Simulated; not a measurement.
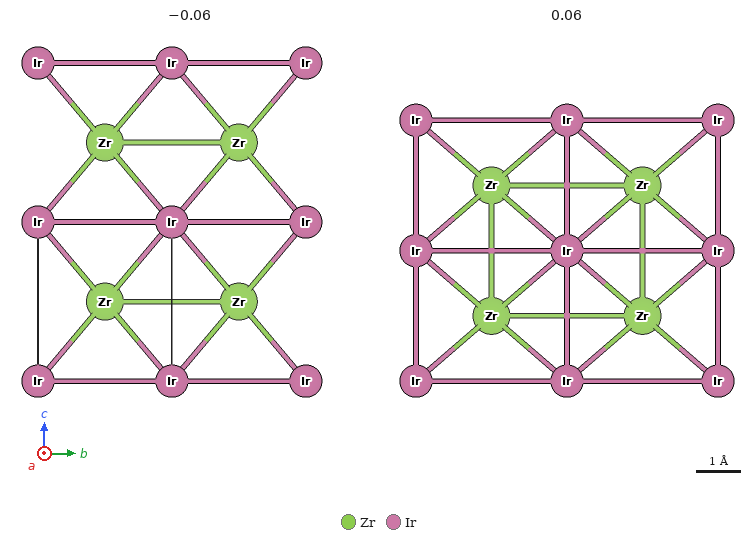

A crystal of ZrIr (set up in Pm-3m), under biaxial strain in the a–b plane (c relaxed, atoms fixed by symmetry), with energies (extrapolated to zero smearing) counted from the relaxed crystal, which is the row at zero. The picture shows the first and the last member. Style: ball-and-stick. Shown: the cell of the calculation, repeated 1 × 2 × 2 with one cell outlined, along the a axis.

Computed with an electronic-structure code: DFT PBE, scalar-relativistic, plane waves, PAW. (plane-wave cutoff 420 eV; k-point mesh 12 × 12 × 12; occupations gaussian; smearing width 0.1 eV; no spin polarisation; force threshold 0.008 eV/Å)

```tsv
strain	energy (meV/atom)	a (Å)	c (Å)
−0.06	−8.05	3.106	3.690
−0.04	?	?	?
−0.02	−4.96	3.238	3.441
0.0	0.00	3.305	3.305
0.02	−7.12	3.371	3.125
0.04	−13.23	3.437	3.072
0.06	9.37	3.503	3.025
```

> Estimate the missing row from the others, and compare with the calculation.

A parabola through three neighbouring rows (−0.06, −0.02, 0.0) gives, with Lagrange weights, (0.3333)(−8.05) + (1.0000)(−4.96) + (−0.3333)(0.00) = −7.64 meV/atom. The calculation gives −4.72 meV/atom (a = 3.172 Å, c = 3.579 Å). The estimate is 2.92 meV/atom too low. The miss is large: three rows don't fix the curve here, or the series isn't smooth. Both neighbours of the unstrained cell lie lower, so it is unstable to this strain at this level. From the first member to the last: Ir–Ir 3.690 → 3.025 Å, Zr–Zr 3.690 → 3.025 Å, Ir–Ir 3.106 → 3.503 Å.

The whole series:

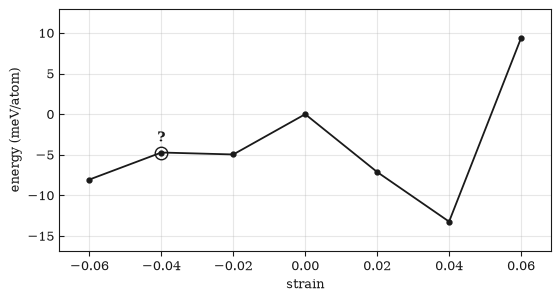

Wall time of the runs with 2 atoms in the input, where recorded: PBE single point, 2.1 s; PBE cell relaxation (6 runs), 22 to 36 s each. They ran on one thread (processor not recorded). Each time covers all that its run computed. The program was a development build.
